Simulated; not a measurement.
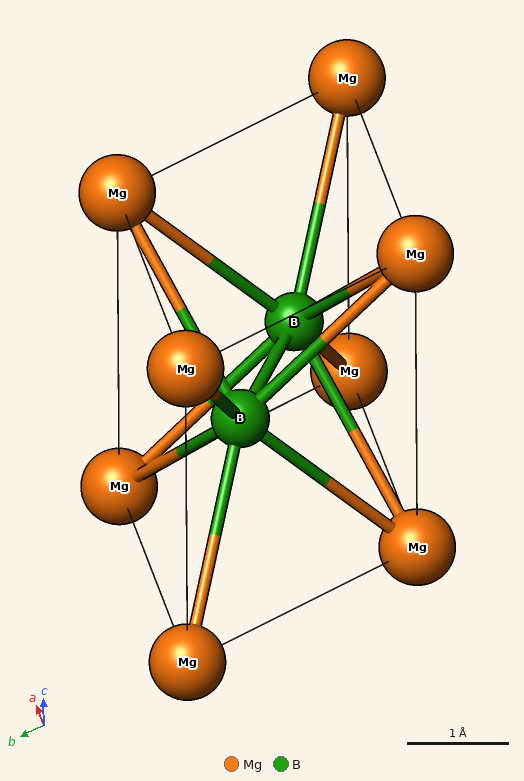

A ball-and-stick picture of a crystal structure, seen from a general direction. The unit cell is outlined; an atom on or near a face, edge or corner is repeated at each equivalent position.

Cell dimensions are a = 3.085 Å, b = 3.058 Å, c = 3.523 Å, α = 89.57°, β = 88.85°, γ = 119.13°.

The bonds drawn are B–B up to 1.95 Å, B–Mg up to 2.93 Å (cut-off distances).

What is the formula unit?

Answer. MgB2. The cell holds 1 Mg, 2 B, counting shared atoms by their share.

How do the bonded atoms link up through the crystal?

Answer. The bonds build a three-dimensional framework.

What structure would it have without the distortion?

Answer. Strictly the space group is P-1 (No. 2, within 0.01 Å). It is a distorted form of a primitive hexagonal structure, space group P6/mmm (No. 191) within 0.25 Å: AlB₂ type.

The initial geometry was a structure as deposited in the Crystallography Open Database. The cell was then strained or its atoms displaced on purpose. The program was used for an electronic-structure calculation on it.

Run time: the run behind this (3 atoms in its input) needed 26 s (wall time) on one thread of Intel Xeon Platinum 8488C (Sapphire Rapids), with a peak memory of 0.89 GiB. The host was shared, and the program was a development build.
